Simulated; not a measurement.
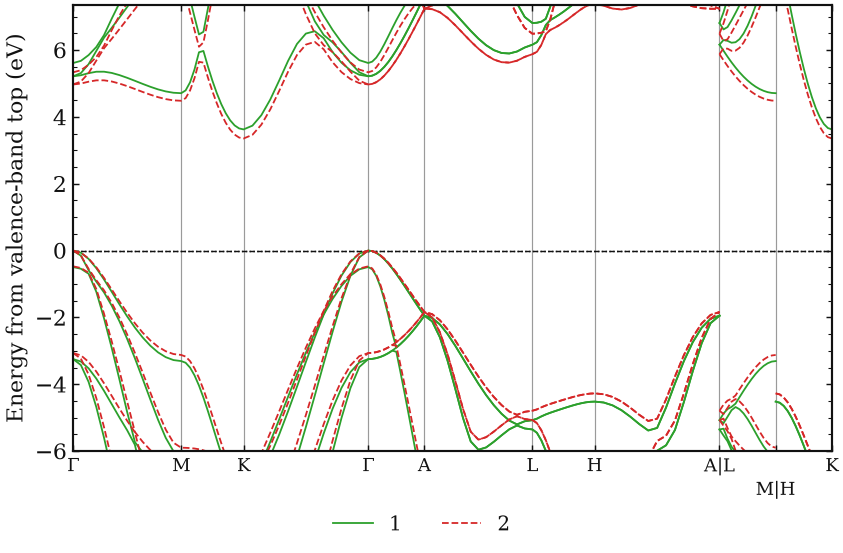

Band structures of C, space group P6_3/mmc (No. 194), 4 atoms in the cell, by two methods on the same cell. Each is counted from its own valence-band top.

### Which curve is which? The methods: PBE, r2SCAN.

1 is r2SCAN; 2 is PBE. r2SCAN gives a gap of 3.63 eV along the path and PBE gives a gap of 3.35 eV along the path.

Settings. r2SCAN: DFT r2SCAN, scalar-relativistic, plane waves, PAW, no spin polarisation, 12×12×6 k mesh, 500 eV cutoff, Gaussian smearing of 0.02 eV. PBE: DFT PBE, scalar-relativistic, plane waves, PAW, no spin polarisation, 12×12×6 k mesh, 420 eV cutoff, Gaussian smearing of 0.02 eV.

Timing: of two timed runs behind this (inputs of 4 atoms), the shorter needed 30 s of wall time and the longer 33 s, on one thread of AMD EPYC 9R14 (Zen 4). The hosts were shared with other jobs. The program was a development build.
